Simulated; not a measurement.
## Electronic structure of Al$_{3}$Ru$_{2}$ (slab) in real space

```yaml
crystal:
  lattice:
    - [3.00408, 0.00000, 0.00000]
    - [0.00000, 3.00408, 0.00000]
    - [0.00000, 0.00000, 21.00817]
  atoms:
    - { symbol: Al, position: [0.00000, 0.00000, 0.35700] }
    - { symbol: Ru, position: [0.50000, 0.50000, 0.42850] }
    - { symbol: Al, position: [0.00000, 0.00000, 0.50000] }
    - { symbol: Ru, position: [0.50000, 0.50000, 0.57150] }
    - { symbol: Al, position: [0.00000, 0.00000, 0.64300] }
```

Changed on purpose from its base cell (repeats removed: 1); not relaxed (largest force 1.6 eV/Å); computed without spin polarisation.

Theory: DFT PBE, scalar-relativistic, plane waves, PAW.

In a PAW calculation such maps are meaningful between the atoms, not at the nuclei.

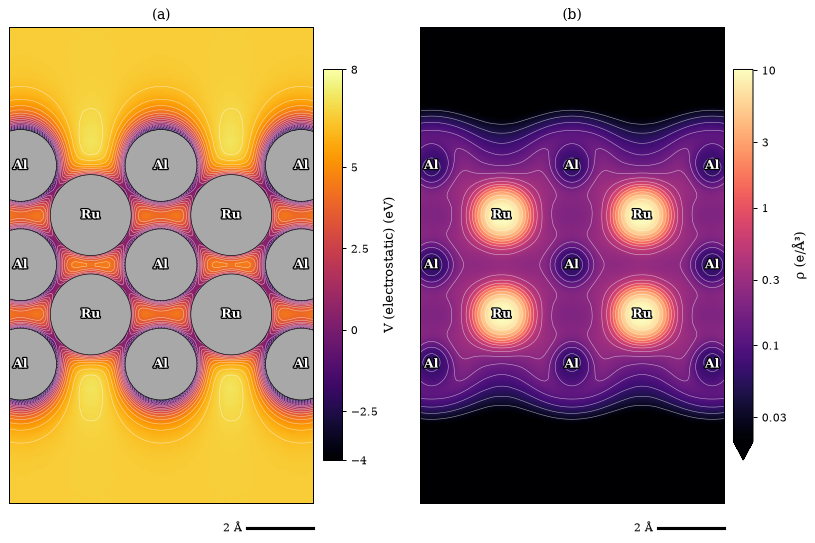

Figure 1. (a) electrostatic potential (local pseudopotential plus Hartree) felt by an electron; (b) valence electron density on the (110) plane of the calculation cell, a cut from vacuum to vacuum. Grey discs cover the atomic cores in the potential map.

Describe what can be read from this map.

Answer. Atoms in the plane: Al and Ru.
Al–Ru (2.60 Å): the density is about 0.36 e/Å³ at the midpoint.
The density dies away to nearly zero in the vacuum.

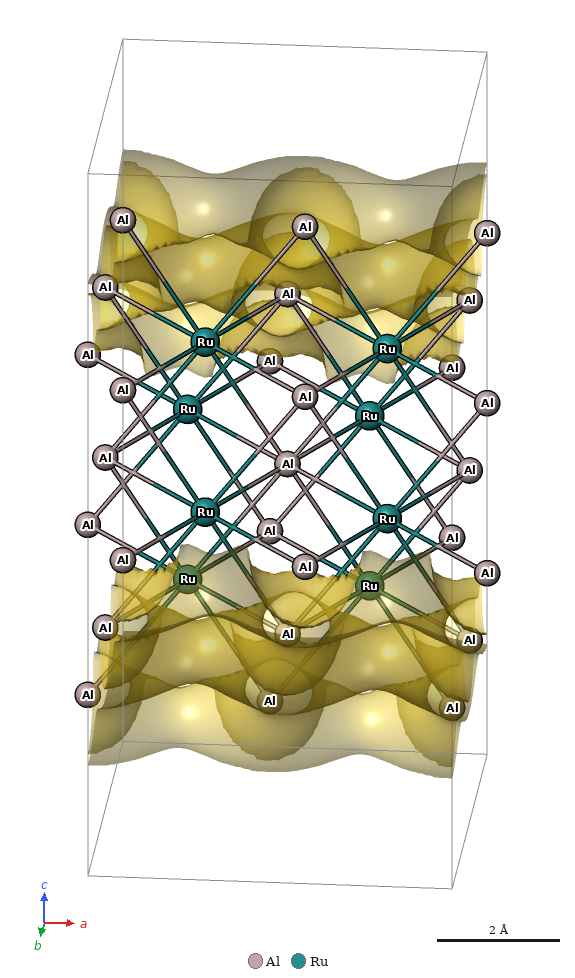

Figure 2. Isosurface of the ELF at 0.6 (yellow), seen at an oblique angle. Core shells and regions of very low density are left out. Sticks mark near contacts.

Identify the bonds, lone pairs and shells in this picture.

Answer. The ELF exceeds this value in sheets that run through the cell in two directions, counted in one cell of 5 atoms. Counts are for one cell; the picture repeats the cell along the surface.


Al–Ru (2.60 Å): the ELF is about 0.40 at the midpoint.

Does the calculation make it a metal, or give it a gap?

Answer. It has no gap at the Fermi level at this level of theory.

The PBE single point behind this (5 atoms in its input) needed 18 s of wall time on one thread of virtual AMD Turin (Zen 5), with a peak memory of 0.48 GiB. Command: `dft run input.yaml --threads 1 --pin off --max-ram 2560MiB --backend cpu --events-out ev --progress --plain --runs-dir out`. The host was shared, so the time is rough. The program was a development build.
